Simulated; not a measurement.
Ta16Al (slab)

```
Ta Al
1.0
     5.91368    0.00000    0.00000
     0.00000    5.91368    0.00000
     0.00000    0.00000   25.27241
Ta Al
16 1
Cartesian
  1.4784 1.4784 8.5001
  1.4784 4.4353 8.5001
  4.4353 1.4784 8.5001
  4.4353 4.4353 8.5001
  2.9568 2.9568 10.5909
  2.9568 0.0000 10.5909
  0.0000 2.9568 10.5909
  0.0000 0.0000 10.5909
  4.4354 4.4354 12.8288
  4.4354 1.4783 12.8288
  1.4783 4.4354 12.8288
  1.4783 1.4783 12.8288
  0.0000 0.0000 14.8531
  0.0000 2.9568 14.9398
  2.9568 0.0000 14.9398
  2.9568 2.9568 14.8147
  0.0000 0.0000 17.4968
```

Relaxed with some atoms or directions held in place (force components of up to 0.5 eV/Å remain); computed without spin polarisation.

Level of theory: DFT PBE+D3(BJ), scalar-relativistic, plane waves, PAW.

> What can the converged valence pseudo-density and electron localisation function tell about the bonding?

Ta–Al (2.64 Å): the density is about 0.31 e/Å³ at the midpoint; the ELF is about 0.35 at the midpoint.
Ta–Ta (2.96 Å): ρ is about 0.28 e/Å³ halfway; the ELF is about 0.35 at the midpoint.

> Does the calculation give a band gap?

It is gapless in this calculation (a metal or semimetal).

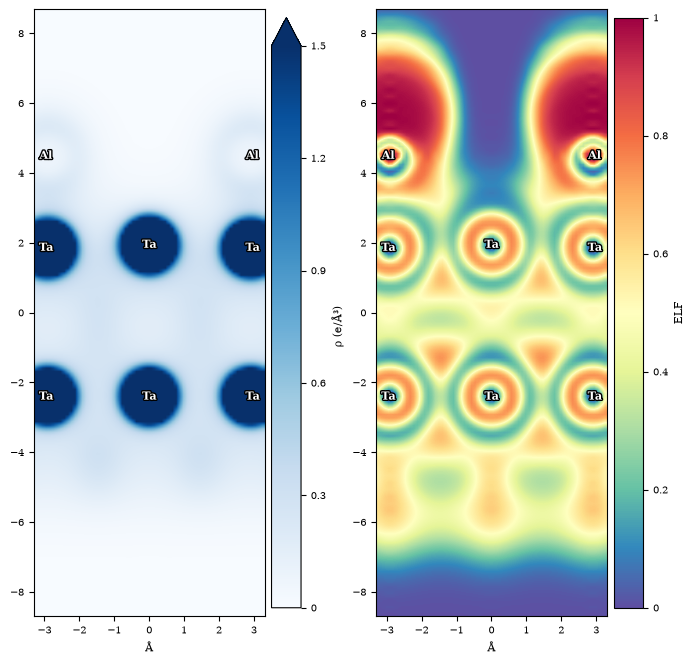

Computed valence pseudo-density and electron localisation function on the (100) plane of the calculation cell, a cut from vacuum to vacuum, in this order. 

Timing: the PBE+D3(BJ) relaxation behind this (17 atoms in its input) needed 2.1 min of wall time on 2 threads of Intel Xeon 6975P-C (Granite Rapids), with a peak memory of 1.7 GiB. Launch command: `dft run input.yaml --threads 2 --pin off --max-ram 5120MiB --backend cpu --events-out ev --progress --plain --runs-dir out`. The host was shared, so the time is rough. The program was a development build.
